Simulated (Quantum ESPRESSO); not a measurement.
System: TaRu (space group Cmmm).

Method: plane-wave DFT, no spin polarisation; energies at scaled volumes of the given cell, shape and fractions fixed, counted from the fit's minimum, third-order Birch-Murnaghan fit (Quantum ESPRESSO 7.5). All runs: no spin polarisation.

```
       setting        value
        k mesh      10×10×7
   occupations  Fermi–Dirac
smearing width      0.05 eV
```

Settings that differ: PBEsol: density cutoff 6100 eV, wave cutoff 762 eV, potentials GBRV-1.5-PBEsol; PBE: density cutoff 5990 eV, wave cutoff 816 eV, potentials SSSP-1.3-efficiency-PBE; LDA: density cutoff 6100 eV, wave cutoff 762 eV, potentials GBRV-1.5-LDA.

What does the calculation give for the energy against volume, with one curve for each functional? The cases: PBEsol; PBE; LDA.

The fitted equilibrium volumes, smallest first, are LDA 15.231, PBEsol 15.539, PBE 16.061 Å³/atom. The fitted bulk moduli, smallest first, are PBE 242.1, PBEsol 263.9, LDA 277.5 GPa.

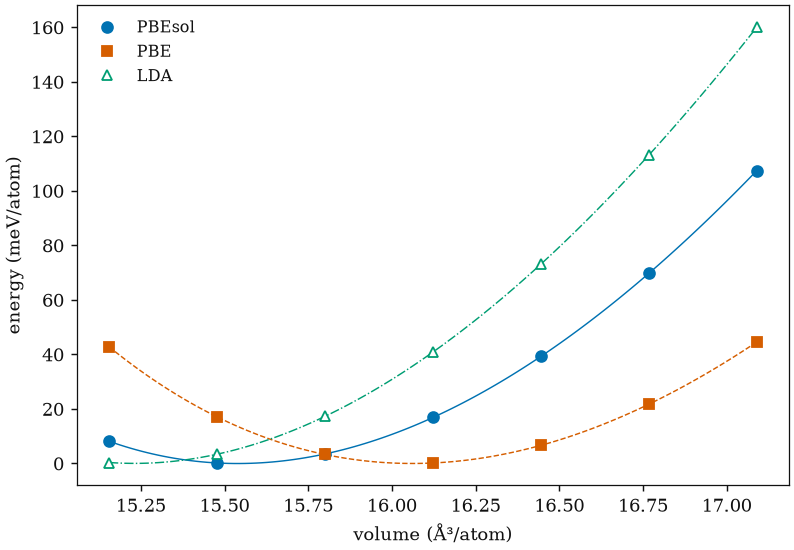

Limits of the calculation: the atomic fractions, and in a volume scan the shape, are frozen while scaling, which makes layered, chain and framework solids too stiff.

Cost: 24 timed runs behind this (inputs of 2 atoms) needed 32 s to 4.9 min of wall time each (median 40 s), on 2 MPI ranks of Arm Neoverse V1. Of these: LDA single point (7 runs), 32 to 45 s each; PBE equation of state, 4.9 min. The times give a sense of scale, and aren't a controlled comparison. The hosts were shared with other jobs.
